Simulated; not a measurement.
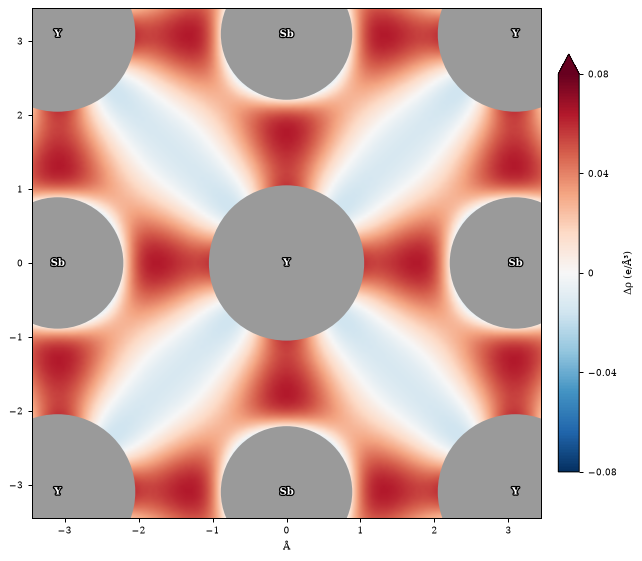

*YSb. Density of the crystal less the densities of its Y sublattice and of the rest (Sb), each computed alone with the atoms in place (the rest with spin, the Y sublattice without): a map on the (010) plane of the conventional cell, with grey discs over the atomic cores. Cores are masked to 1.0 Å (Y) and 0.9 Å (Sb).*

Space group Fm-3m; the calculation finds a residual pressure of about −2 GPa at this fixed cell.

Theory: DFT PBEsol, scalar-relativistic, plane waves, PAW.

In a PAW calculation such maps are meaningful between the atoms, not at the nuclei.

Input file:

```
crystal:
  lattice:
    - [0.0, 3.095, 3.095]
    - [3.095, 0.0, 3.095]
    - [3.095, 3.095, 0.0]
  atoms:
    - { symbol: "Y", position: [0.5, 0.5, 0.5] }
    - { symbol: Sb, position: [0.0, 0.0, 0.0] }
basis:
  ecutwfc: 420
  fft_grid_basis: typed
kpoints:
  mp_grid: { grid: [10, 10, 10] }
hamiltonian:
  xc: pbesol
  pseudopotentials: { kind: paw }
scf:
  occupations: { method: gaussian, width: 0.05 }
output:
  forces: true
  stress: true
  eigenvalues: true
  bader: true
  write_density: true
  volumetric_format: npy
  elf: true
```

Run with:

```sh
dft run input.yaml --threads 1 --pin off --max-ram 2560MiB --backend cpu --events-out ev --progress --plain --runs-dir out
```

The picture shows the conventional cell (a = 6.19 Å, b = 6.19 Å, c = 6.19 Å, α = 90.00°, β = 90.00°, γ = 90.00°).

Question: Which way does charge flow, and where does it go?

Answer: Over the whole cell, outside the masked cores, the largest gain, 0.06 e/Å³, lies 1.3 Å from an antimony nucleus and 1.8 Å from an yttrium one, and the largest loss, 0.03 e/Å³, lies 1.2 Å from an yttrium nucleus.
About 0.6 e is rearranged for each Y atom.
By Bader's partition Y carries +1.60 e, so it gives electrons to the rest.

Question: How much energy binds the Y sublattice to the rest, with both frozen?

Answer: E(crystal) − E(Y sublattice) − E(rest) is −5.9 eV for each Y atom (negative: bound). The references are the frozen sublattices, not the elements, so this isn't a formation energy. A moment in a sublattice run without spin would make it less negative.

Cost: 3 timed runs behind this needed 5 to 19 s of wall time each, on one thread of Arm Neoverse N1. The hosts were shared with other jobs. The program was a development build.
